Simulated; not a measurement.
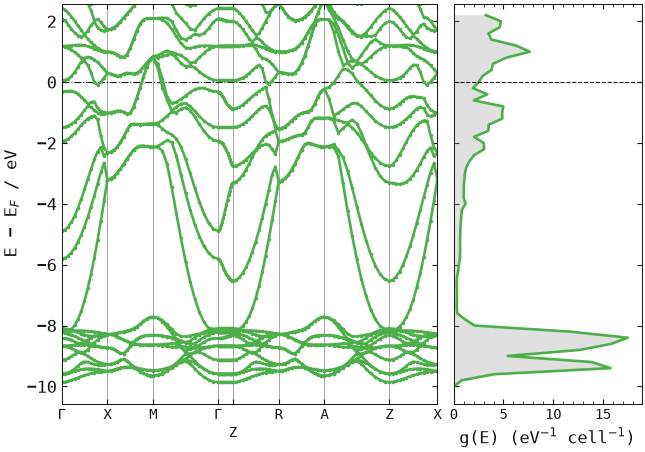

Band structure and density of states. Energies are counted from the Fermi level. The path runs straight from each named point to the next.

Which system does the plot belong to?
A. Si2W, space group I4/mmm, 3 atoms in the cell; PBEsol
B. Ga2Pt, space group Fm-3m, 3 atoms in the cell, volume scaled by 1.06; PBEsol
C. TiCd, space group P4/nmm, 4 atoms in the cell; PBEsol
D. CaSe, space group Fm-3m (No. 225), 2 atoms in the cell; PBEsol

Answer. C. A metal: bands cross the Fermi level along this path. The last band that the electron count would fill rises to 0.78 eV above the Fermi level at M, leaving holes there, and the next band dips to 0.10 eV below it between Z and X, holding electrons: an overlap of 0.88 eV. At A the nearest levels lie 0.23 eV below and 2.06 eV above the Fermi level. A primitive tetragonal lattice: the path Γ–X–M–Γ–Z–R–A–Z–X runs through the special points of its Brillouin zone.

Level of theory: DFT, PBEsol, all-electron LAPW, scalar-relativistic, no spin polarisation, 11×11×4 k mesh, Fermi-Dirac smearing of 0.08 eV.

Time and hardware: 4 timed runs behind this (inputs of 2 to 4 atoms) took 4.1 to 89 s of wall time each, on one thread of various Intel Xeon processors. Launch command of the longest: `dft run input.yaml --threads 1 --pin off --max-ram 4096MiB --backend cpu --events-out ev --progress --plain --runs-dir out`. The hosts were shared, and the program was a development build.
